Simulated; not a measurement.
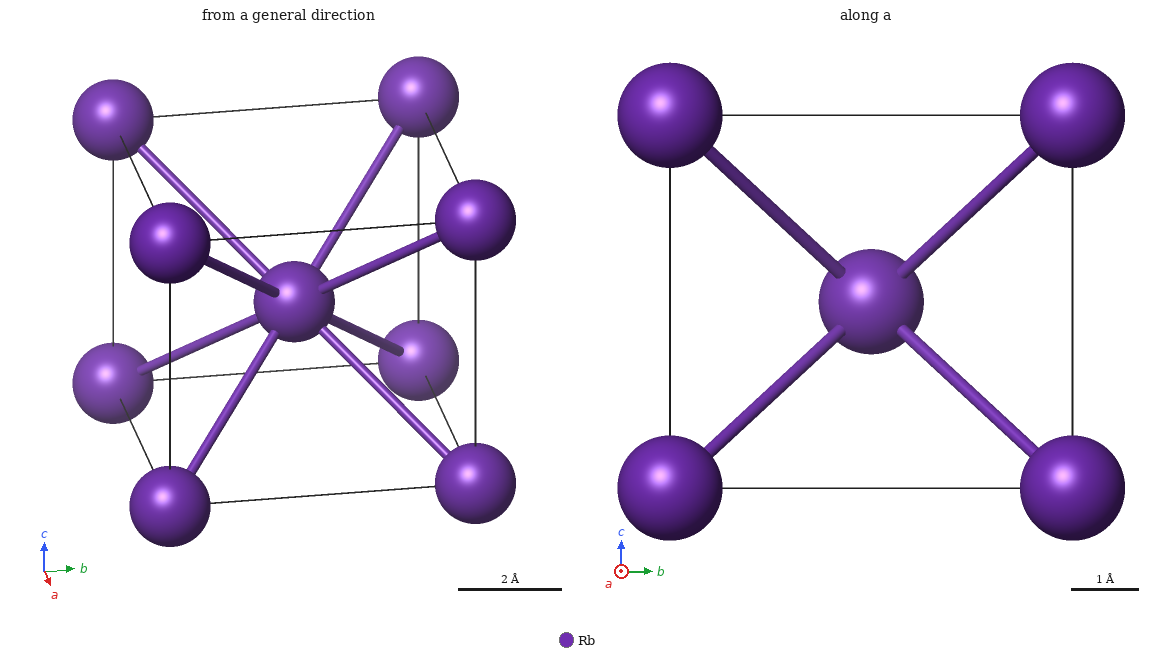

A ball-and-stick rendering, viewed from a general direction and along the a axis. The frame is the conventional unit cell; atoms at its boundary are shown with their periodic copies.

Lattice: a = 6.06 Å, b = 6.06 Å, c = 5.61 Å, α = 90.00°, β = 90.00°, γ = 90.00°.

Pairs joined by sticks: Rb–Rb up to 5.37 Å (cut-off distances).

### Count the atoms in the cell.

2 (rubidium), counting shared atoms by their share.

### To which atoms is each Rb bonded?

Each Rb has eight Rb in a cubic arrangement at about 5.1 Å.

### Does the bonding give isolated units, chains, sheets or a framework?

The bonds build a three-dimensional framework.

Starting structure: a measured structure from the Crystallography Open Database. The cell was then strained or its atoms displaced on purpose. It was run through an electronic-structure code as a DFT input.

Time and hardware: the r2SCAN single point behind this took 12 s of wall time on one thread (processor not recorded). The command was `dft run input.yaml --threads 1 --pin off --max-ram 1228MiB --backend cpu --events-out ev --progress --plain --runs-dir out`. The program was a development build.
